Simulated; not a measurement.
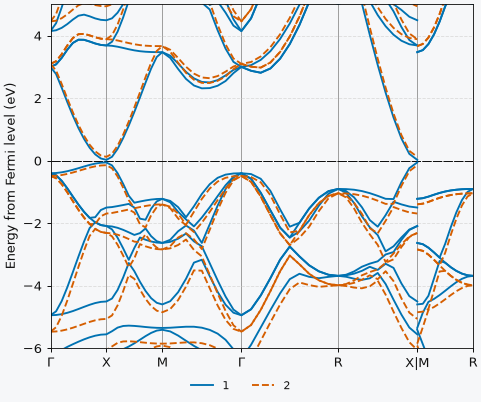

Band structures of SrB₆, space group Pm-3m (No. 221), 7 atoms in the cell (cubic a = 4.190 Å), by two methods on the same cell. Each is counted from its own Fermi level.

Q: Which curve is which? The methods: r2SCAN, PBEsol.

A: 1 is PBEsol; 2 is r2SCAN. PBEsol gives a gap of 0.08 eV along the path and r2SCAN gives a gap of 0.27 eV along the path.

Settings. PBEsol: built-in PAW, no spin polarisation, no spin-orbit coupling, 6×6×6 k mesh, 420 eV cutoff, Fermi-Dirac smearing of 0.05 eV. r2SCAN: built-in PAW, no spin polarisation, no spin-orbit coupling, 6×6×6 k mesh, 500 eV cutoff, Fermi-Dirac smearing of 0.05 eV.

The PAW data sets were made with another functional. LDA, GGA and most meta-GGA functionals understate gaps.

Wall times with 7 atoms in the input: PBEsol band structure, 2.2 s; r2SCAN band structure, 2.9 s. They ran on 4 threads of AMD EPYC 7R43 (Zen 3). The times give a sense of scale, and aren't a controlled comparison. The hosts were shared, and the program was a development build.
